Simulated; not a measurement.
System: bcc Bi, space group Im-3m (No. 229), 1 atom in the primitive cell.

```xyz
1
Lattice="-1.9814 1.9814 1.9814 1.9814 -1.9814 1.9814 1.9814 1.9814 -1.9814" Properties=species:S:1:pos:R:3 pbc="T T T"
Bi    0.0000    0.0000    0.0000
```

RPBE, built-in PAW, no spin polarisation, no spin-orbit coupling, 9×9×9 k mesh, 420 eV cutoff, Fermi-Dirac smearing of 0.05 eV.

Predict the main features of the band structure. The path is Γ–H–N–Γ–P–H|P–N.

A metal: 3 bands cross the Fermi level along this path. Bands cross the Fermi level on every line of the path. At N the nearest levels lie 5.11 eV below and 1.56 eV above the Fermi level.

Spin-orbit coupling is left out, which matters for Bi. The PAW data sets were made with another functional. This isn't the form of Bi at room conditions, which is rhombohedral.

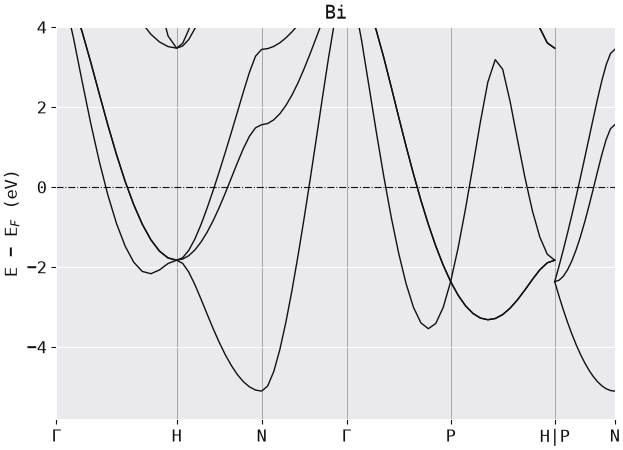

Band structure. Energies are counted from the Fermi level.

The RPBE band structure behind this took 1.3 s on 2 threads of Intel Xeon at 2.7 GHz, with a peak memory of 0.3 GiB. Command: `dft run input.yaml --threads 2 --pin off --max-ram 5632MiB --backend cpu --events-out ev --progress --plain --runs-dir out`. The host was shared, and the program was a development build.
